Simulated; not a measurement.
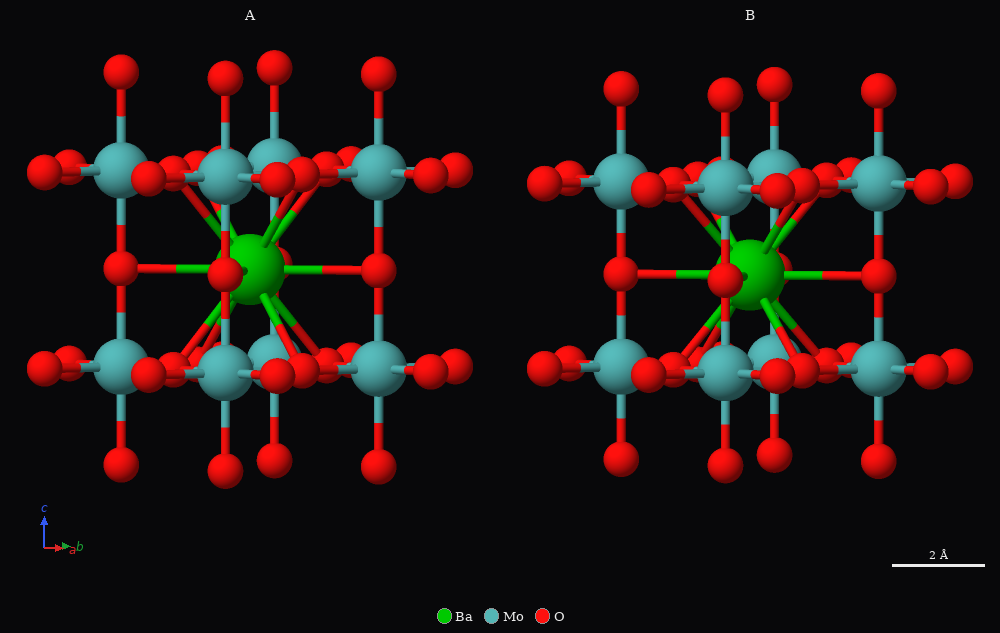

Two geometries of a crystal of BaMoO3 (set up in Pm-3m): one is the relaxed structure, the other was perturbed away from it. The picture is a ball-and-stick view of the cell of the calculation, seen from a free direction.

Level of theory: DFT PBE, scalar-relativistic, plane waves, PAW. Set-up: plane-wave cutoff 420 eV; k-point mesh 10 × 10 × 10; occupations gaussian; smearing width 0.1 eV; no spin polarisation.

### Which one is perturbed?

Structure A is the perturbed one. Strain along c alone, +6.0 %, is applied. Symmetry leaves the atoms no freedom, so this is a single point. Some distances before and after: Mo–O 2.030 → 2.030 to 2.152 Å, Ba–O 2.871 → 2.871 to 2.958 Å. The space group (tolerance 0.01 Å) goes from Pm-3m (No. 221) to P4/mmm (No. 123). Energy change: +35.5 meV per atom. The pressure goes from 0.0 to −8.2 GPa. The principal stresses (compression positive) are −12.5 GPa along c and −6.0 GPa across it. All forces vanish by symmetry.

Timing: of two of the runs behind this (PBE single point; inputs of 5 atoms), the shorter took 9.2 s of wall time and the longer 14 s, on one thread of Intel Xeon Platinum 8259CL (Skylake/Cascade Lake). The hosts were shared with other jobs. The program was a development build.
